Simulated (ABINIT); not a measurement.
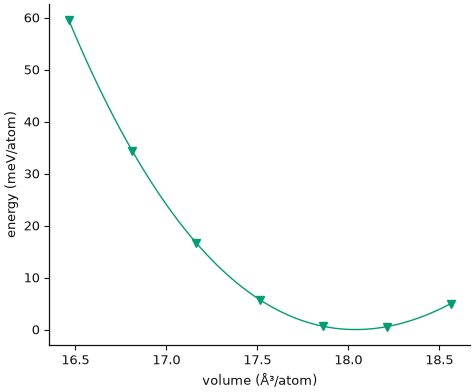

The figure shows the energy against volume for InPd, space group Pm-3m (No. 221).

Structure:
```cif
data_structure
_symmetry_space_group_name_H-M 'P 1'
_symmetry_Int_Tables_number 1
_cell_length_a 3.2719
_cell_length_b 3.2719
_cell_length_c 3.2719
_cell_angle_alpha 90.000
_cell_angle_beta 90.000
_cell_angle_gamma 90.000
_cell_volume 35.03
loop_
_atom_site_label
_atom_site_type_symbol
_atom_site_fract_x
_atom_site_fract_y
_atom_site_fract_z
_atom_site_occupancy
In1 In 0.00000 0.00000 0.00000 1
Pd1 Pd 0.50000 0.50000 0.50000 1
```

Method: plane-wave DFT, no spin polarisation; energies at scaled volumes of the given cell, shape and fractions fixed, counted from the fit's minimum, third-order Birch-Murnaghan fit (ABINIT 10.8.3). Level: PBE.

- k mesh: 8×8×8
- occupations: Fermi–Dirac
- smearing width: 0.05 eV
- potentials: JTH PAW PBE v2.0
- wave cutoff: 598.7 eV
- program settings: ecut fine grid 1197.3 eV

This calculation gives: equilibrium volume 18.04 Å³/atom and bulk modulus 112 GPa.

Now In is replaced by Be on all its sites, which gives BePd in the same structure. The second calculation uses k mesh 9×9×9. What happens?

The equilibrium volume falls from 18.04 to 11.32 Å³/atom (−37 %) and the bulk modulus rises from 112 to 171 GPa (+53 %).

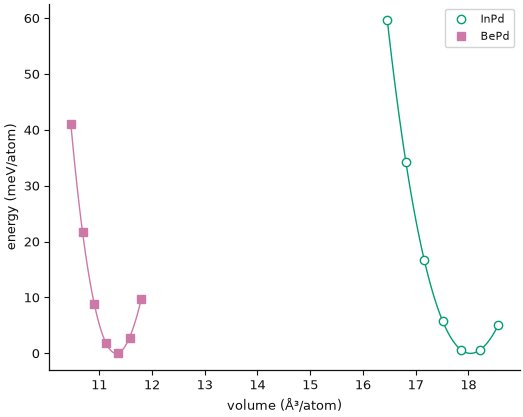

The two results together.

For both, limits of the calculation: pressures at fixed basis lie under the slope of the energies.

V0 and the bulk modulus come from third-order Birch–Murnaghan fits.

Run times: of two timed runs behind this (PBE equation of state; inputs of 2 atoms), the shorter took 2.2 min of wall time and the longer 4.3 min, on one thread of Arm Neoverse V1 or Intel Xeon Platinum 8488C (Sapphire Rapids). Launch command: `abinit run.abi > log 2>&1`. The hosts were shared, so the times are rough.
